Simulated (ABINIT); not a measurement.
# SnO2 (Cassiterite) (P4_2/mnm) in ABINIT: equation of state

Aim: energy against volume of SnO2 (Cassiterite) in PBE, for its equilibrium volume and stiffness.

Everything below comes from runs of ABINIT 10.8.3 (patched build). Logs are shortened: lines on timing, memory, paths and dates and some standing lists are left out, and cuts for length are marked. The log counts tension as positive stress, the text compression.

## (1) Starting point

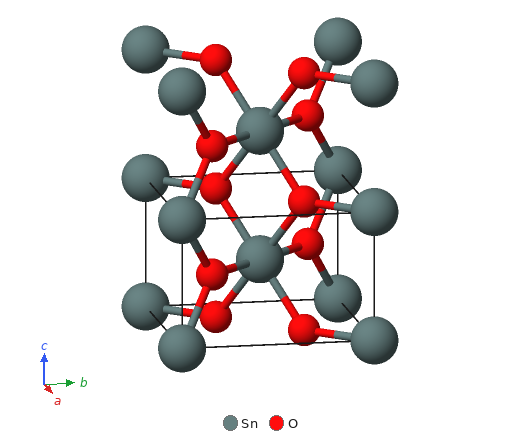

The structure, seen slightly off an axis (tin teal, oxygen red).

## (2) Equation of state, PBE

run.abi reads:

```
# Datasets: one volume each
ndtset 7
getwfk -1
scalecart1 3*0.9795861087
scalecart2 3*0.9864848297
scalecart3 3*0.9932883884
scalecart4 3*1.0000000000
scalecart5 3*1.0066227096
scalecart6 3*1.0131594038
scalecart7 3*1.0196128224

# Pseudopotentials
pp_dirpath "./"
pseudos "Sn.GGA_PBE-JTH.xml, O.GGA_PBE-JTH.xml"

# Structure
acell 4.738 4.738 3.1865 Angstrom
rprim
     1.0000000000     0.0000000000     0.0000000000
     0.0000000000     1.0000000000     0.0000000000
     0.0000000000     0.0000000000     1.0000000000
ntypat 2
znucl 50 8
natom 6
typat 1 1 2 2 2 2
xred
     0.5000000000     0.5000000000     0.5000000000
     0.0000000000     0.0000000000     0.0000000000
     0.8071000000     0.1929000000     0.5000000000
     0.6929000000     0.6929000000     0.0000000000
     0.1929000000     0.8071000000     0.5000000000
     0.3071000000     0.3071000000     0.0000000000

# Plane-wave basis
ecut 23.0
pawecutdg 45.0
pawxcdev 0
pawovlp 30

# k points
kptopt 1
ngkpt 6 6 8
nshiftk 1
shiftk 0.0 0.0 0.0

# Exchange and correlation
ixc 11

# Bands and occupations
nband 32
occopt 3
tsmear 0.00183747

# SCF cycle
nstep 100
tolvrs 1.0e-9

# Output
iomode 3
prtwf 1
prtden 0
prteig 0
prtebands 0
enunit 2
```

Potentials or basis: JTH PAW PBE v2.0.

The run is started by

```
$ abinit run.abi > log 2>&1
```

run.abo:

```text
.Version 10.8.3 of ABINIT
 DATASET    1 : space group P4_2/m n m (#136); Bravais tP (primitive tetrag.)
================================================================================
 Values of the parameters that define the memory need for DATASET  1.
     intxc =       0    ionmov =       0      iscf =      17    lmnmax =      18
     lnmax =       6     mgfft =      40  mpssoang =       3    mqgrid =    3001
     natom =       6  nloc_mem =       2    nspden =       1   nspinor =       1
    nsppol =       1      nsym =      16    n1xccc =       1    ntypat =       2
    occopt =       3   xclevel =       2
       mpw =        2409          nfft =       43200          nkpt =          50
 PAW method is used; the additional fine FFT grid is defined by:
   mgfftf=        54    nfftf =    104976
================================================================================
================================================================================
[... 71 lines left out ...]
 DATASET    7 : space group P4_2/m n m (#136); Bravais tP (primitive tetrag.)
================================================================================
 Values of the parameters that define the memory need for DATASET  7.
     intxc =       0    ionmov =       0      iscf =      17    lmnmax =      18
     lnmax =       6     mgfft =      40  mpssoang =       3    mqgrid =    3001
     natom =       6  nloc_mem =       2    nspden =       1   nspinor =       1
    nsppol =       1      nsym =      16    n1xccc =       1    ntypat =       2
    occopt =       3   xclevel =       2
       mpw =        2732          nfft =       48000          nkpt =          50
 PAW method is used; the additional fine FFT grid is defined by:
   mgfftf=        60    nfftf =    144000
================================================================================
================================================================================

--------------------------------------------------------------------------------
------------- Echo of variables that govern the present computation ------------
--------------------------------------------------------------------------------
 -outvars: echo values of preprocessed input variables --------
            acell      8.9535223846E+00  8.9535223846E+00  6.0216123002E+00 Bohr
              amu      1.18710000E+02  1.59994000E+01
             ecut      2.30000000E+01 Hartree
           enunit           2
           getwfk          -1
              ixc          11
           jdtset        1    2    3    4    5    6    7
         kptrlatt        6    0    0      0    6    0      0    0    8
          kptrlen1     4.71895021E+01
          kptrlen2     4.75218335E+01
          kptrlen3     4.78495806E+01
          kptrlen4     4.81728984E+01
          kptrlen5     4.84919335E+01
          kptrlen6     4.88068250E+01
          kptrlen7     4.91177049E+01
            natom           6
            nband          32
           ndtset           7
            ngfft1         40      40      27
            ngfft2         40      40      27
            ngfft3         40      40      27
            ngfft4         40      40      27
            ngfft5         40      40      30
            ngfft6         40      40      30
            ngfft7         40      40      30
          ngfftdg1         54      54      36
          ngfftdg2         54      54      36
          ngfftdg3         54      54      40
          ngfftdg4         60      60      40
          ngfftdg5         60      60      40
          ngfftdg6         60      60      40
          ngfftdg7         60      60      40
             nkpt          50
            nstep         100
             nsym          16
           ntypat           2
           occopt           3
        pawecutdg      4.50000000E+01 Hartree
          pawovlp      3.0000000000E+01
         pawxcdev           0
           prtden           0
        prtebands           0
           prteig           0
            rprim1     9.7958610870E-01  0.0000000000E+00  0.0000000000E+00
                       0.0000000000E+00  9.7958610870E-01  0.0000000000E+00
                       0.0000000000E+00  0.0000000000E+00  9.7958610870E-01
            rprim2     9.8648482970E-01  0.0000000000E+00  0.0000000000E+00
                       0.0000000000E+00  9.8648482970E-01  0.0000000000E+00
                       0.0000000000E+00  0.0000000000E+00  9.8648482970E-01
            rprim3     9.9328838840E-01  0.0000000000E+00  0.0000000000E+00
                       0.0000000000E+00  9.9328838840E-01  0.0000000000E+00
[... 25 lines left out ...]
                       0.0000000000E+00  0.0000000000E+00  0.0000000000E+00
                       3.7723572509E+00  9.0160787225E-01  1.5717169549E+00
                       3.2385904338E+00  3.2385904338E+00  0.0000000000E+00
                       9.0160787225E-01  3.7723572509E+00  1.5717169549E+00
                       1.4353746893E+00  1.4353746893E+00  0.0000000000E+00
           xangst3     2.3531001921E+00  2.3531001921E+00  1.5825567248E+00
                       0.0000000000E+00  0.0000000000E+00  0.0000000000E+00
                       3.7983743301E+00  9.0782605412E-01  1.5825567248E+00
                       3.2609262462E+00  3.2609262462E+00  0.0000000000E+00
                       9.0782605412E-01  3.7983743301E+00  1.5825567248E+00
[... 52 lines left out ...]
                       6.2449822596E+00  6.2449822596E+00  0.0000000000E+00
                       1.7385727780E+00  7.2742461852E+00  3.0307458449E+00
                       2.7678367036E+00  2.7678367036E+00  0.0000000000E+00
            xcart6     4.5356727005E+00  4.5356727005E+00  3.0504265640E+00
                       0.0000000000E+00  0.0000000000E+00  0.0000000000E+00
                       7.3214828732E+00  1.7498625279E+00  3.0504265640E+00
                       6.2855352284E+00  6.2855352284E+00  0.0000000000E+00
                       1.7498625279E+00  7.3214828732E+00  3.0504265640E+00
                       2.7858101727E+00  2.7858101727E+00  0.0000000000E+00
            xcart7     4.5645631145E+00  4.5645631145E+00  3.0698565564E+00
                       0.0000000000E+00  0.0000000000E+00  0.0000000000E+00
                       7.3681177794E+00  1.7610084496E+00  3.0698565564E+00
                       6.3255715640E+00  6.3255715640E+00  0.0000000000E+00
                       1.7610084496E+00  7.3681177794E+00  3.0698565564E+00
                       2.8035546649E+00  2.8035546649E+00  0.0000000000E+00
             xred      5.0000000000E-01  5.0000000000E-01  5.0000000000E-01
                       0.0000000000E+00  0.0000000000E+00  0.0000000000E+00
                       8.0710000000E-01  1.9290000000E-01  5.0000000000E-01
                       6.9290000000E-01  6.9290000000E-01  0.0000000000E+00
                       1.9290000000E-01  8.0710000000E-01  5.0000000000E-01
                       3.0710000000E-01  3.0710000000E-01  0.0000000000E+00
            znucl       50.00000    8.00000

================================================================================

 chkinp: Checking input parameters for consistency, jdtset=   1.

 chkinp: Checking input parameters for consistency, jdtset=   2.
[... 40 lines left out ...]
 getcut: wavevector=  0.0000  0.0000  0.0000  ngfft=  54  54  36
         ecut(hartree)=     45.000   => boxcut(ratio)=   2.02104

--- Pseudopotential description ------------------------------------------------
- pspini: atom type   1  psp file is ./Sn.GGA_PBE-JTH.xml
 Pseudopotential format is: paw10
 basis_size (lnmax)=  6 (lmn_size= 18), orbitals=   0   0   1   1   2   2
 Spheres core radius: rc_sph= 2.51086398
 Shapefunction is BESSEL type: shapef(r,l)=aa(1,l)*jl(q(1,l)*r)+aa(2,l)*jl(q(2,l)*r)
 Radius for shape functions =  1.40702157
 Compensation charge density is not taken into account in XC energy/potential

- pspini: atom type   2  psp file is ./O.GGA_PBE-JTH.xml
 Pseudopotential format is: paw10
 basis_size (lnmax)=  4 (lmn_size=  8), orbitals=   0   0   1   1
 Spheres core radius: rc_sph= 1.41465230
 Shapefunction is SIN type: shapef(r)=[sin(pi*r/rshp)/(pi*r/rshp)]**2
 Radius for shape functions =  1.20231231
 Compensation charge density is not taken into account in XC energy/potential

   3.63013204E+03                                ecore*ucvol(ha*bohr**3)
--------------------------------------------------------------------------------

================================================================================

--- !BeginCycle
iteration_state: {dtset: 1, }
solver: {iscf: 17, nstep: 100, nline: 4, wfoptalg: 10, }
tolerances: {tolvrs: 1.00E-09, }
...
[... 1562 lines left out ...]
-Cartesian components of stress tensor (GPa)         [Pressure= -1.6809E+00 GPa]
- sigma(1 1)=  1.38064208E+00  sigma(3 2)=  0.00000000E+00
- sigma(2 2)=  1.38064208E+00  sigma(3 1)=  0.00000000E+00
- sigma(3 3)=  2.28152553E+00  sigma(2 1)=  0.00000000E+00

== END DATASET(S) ==============================================================
================================================================================

 -outvars: echo values of variables after computation  --------
            acell      8.9535223846E+00  8.9535223846E+00  6.0216123002E+00 Bohr
           etotal1    -2.0405431703E+02
           etotal2    -2.0406202542E+02
           etotal3    -2.0406786762E+02
           etotal4    -2.0407206406E+02
           etotal5    -2.0407471949E+02
           etotal6    -2.0407602217E+02
           etotal7    -2.0407611384E+02
            fcart1     5.7824115866E-19 -0.0000000000E+00 -0.0000000000E+00
                       5.7824115866E-19 -0.0000000000E+00 -0.0000000000E+00
                      -7.2940161310E-03  7.2940161310E-03 -0.0000000000E+00
                       7.2940161310E-03  7.2940161310E-03 -0.0000000000E+00
                       7.2940161310E-03 -7.2940161310E-03 -0.0000000000E+00
                      -7.2940161310E-03 -7.2940161310E-03 -0.0000000000E+00
            fcart2    -0.0000000000E+00 -0.0000000000E+00 -0.0000000000E+00
                      -0.0000000000E+00 -0.0000000000E+00 -0.0000000000E+00
                      -5.9019520152E-03  5.9019520152E-03 -0.0000000000E+00
                       5.9019520152E-03  5.9019520152E-03 -0.0000000000E+00
[... 94 lines left out ...]
                       3.3047022920E+00  3.3047022920E+00  0.0000000000E+00
                       9.2001309299E-01  3.8493653051E+00  1.6038016321E+00
                       1.4646761061E+00  1.4646761061E+00  0.0000000000E+00
           xangst6     2.4001746276E+00  2.4001746276E+00  1.6142162201E+00
                       0.0000000000E+00  0.0000000000E+00  0.0000000000E+00
                       3.8743618839E+00  9.2598737133E-01  1.6142162201E+00
                       3.3261619989E+00  3.3261619989E+00  0.0000000000E+00
                       9.2598737133E-01  3.8743618839E+00  1.6142162201E+00
                       1.4741872563E+00  1.4741872563E+00  0.0000000000E+00
           xangst7     2.4154627763E+00  2.4154627763E+00  1.6244981293E+00
                       0.0000000000E+00  0.0000000000E+00  0.0000000000E+00
                       3.8990400134E+00  9.3188553908E-01  1.6244981293E+00
                       3.3473483153E+00  3.3473483153E+00  0.0000000000E+00
                       9.3188553908E-01  3.8990400134E+00  1.6244981293E+00
                       1.4835772372E+00  1.4835772372E+00  0.0000000000E+00
             xred      5.0000000000E-01  5.0000000000E-01  5.0000000000E-01
                       0.0000000000E+00  0.0000000000E+00  0.0000000000E+00
                       8.0710000000E-01  1.9290000000E-01  5.0000000000E-01
                       6.9290000000E-01  6.9290000000E-01  0.0000000000E+00
                       1.9290000000E-01  8.0710000000E-01  5.0000000000E-01
                       3.0710000000E-01  3.0710000000E-01  0.0000000000E+00
 Calculation completed.
```

Wall time 16 min (1 thread of Arm Neoverse V2, shared host); peak memory 0.25 GiB.

Results:

- Equilibrium volume: 12.53 Å³/atom
- Bulk modulus at fixed shape and positions: 185 GPa
- Pressure derivative of the bulk modulus: 4.4

Energy against volume, from the lowest point:
```tsv
volume (Å³/atom)	energy (meV/atom)
11.207	98.85
11.445	63.89
11.684	37.40
11.922	18.37
12.161	6.32
12.399	0.42
12.637	0.00
```

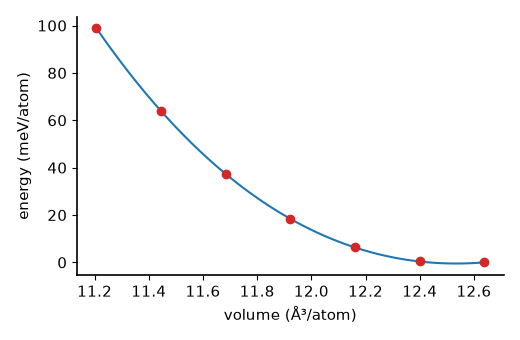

E(V) and its fit.

Caveat: pressures at fixed basis lie under the slope of the energies; the cell was scaled at fixed shape and fractional positions, which overstates the stiffness of a crystal with free parameters, most of all of layers and chains; the atomic spheres overlap.
